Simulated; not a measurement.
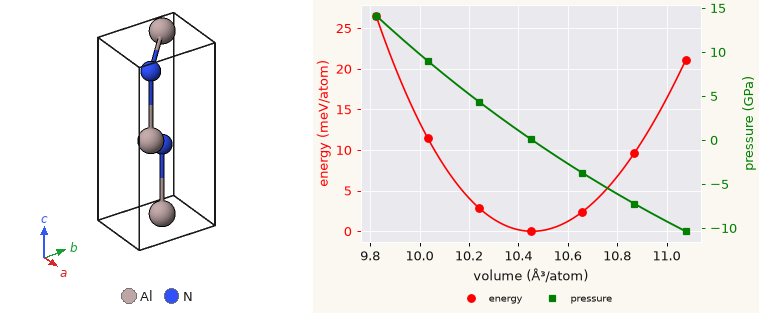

Plotted: energy and pressure against volume for AlN, space group P6_3mc (No. 186). The conventional cell is drawn beside the plot.

Cell as given: a = 3.113 Å, b = 3.113 Å, c = 4.981 Å, α = 90.00°, β = 90.00°, γ = 120.00°; 4 atoms.

Calculation: all-electron LAPW DFT, no spin polarisation; energies at scaled volumes of the given cell, shape and fractions fixed, counted from the fit's minimum, third-order Birch-Murnaghan fit. Level: PBEsol.

- k mesh: 10×10×6
- occupations: Fermi–Dirac
- smearing width: 0.05 eV
- potentials: all electron LAPW, scalar relativistic
- program settings: basis error eV/atom 0.001

> Give the fitted equation-of-state parameters.

A third-order Birch–Murnaghan fit gives V0 = 10.46 Å³/atom, B0 = 201 GPa and B′ = 3.9.

> How does the pressure vary with volume?

It falls from 14.16 GPa at volume 9.82 Å³/atom to −10.36 GPa at 11.08 Å³/atom, and changes sign near 10.46 Å³/atom.

Keep in mind: the atomic fractions, and in a volume scan the shape, are frozen while scaling, which makes layered, chain and framework solids too stiff.

The computed values:

```tsv
volume (Å³/atom)	energy (meV/atom)	pressure (GPa)
9.82	26.57	14.16
10.03	11.50	9.01
10.24	2.85	4.34
10.45	0.00	0.11
10.66	2.41	-3.73
10.87	9.59	-7.21
11.08	21.10	-10.36
```

Run time: the PBEsol equation of state behind this (4 atoms in its input) took 2.1 min on 2 threads of Arm Neoverse V1. The host was shared with other jobs. The program was a development build.
